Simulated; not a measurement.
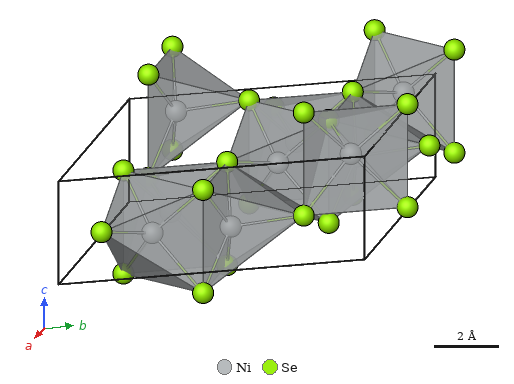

View slightly off an axis, drawn as a polyhedral model. Thin lines show the conventional unit cell, with boundary atoms drawn in all their periodic places. Some atoms of the next cells are drawn as well.

Treated as bonds: Ni–Se up to 3.01 Å (cut-off distances).

The composition is NiSe.

> What is the coordination of Ni?

Five Se at about 2.4 to 2.5 Å. Not all metal-metal contacts are counted.

> Describe the bonded network.

The bonds build a three-dimensional framework.

The starting point was a structure listed in the Materials Project. The geometry is the end of a relaxation with DFT PBE, scalar-relativistic, plane waves, PAW.

Timing: the PBE cell relaxation behind this (6 atoms in its input) needed 5.3 min of wall time on 4 threads of AMD EPYC (Zen 3), with a peak memory of 1.1 GiB. The host was shared, and the program was a development build.
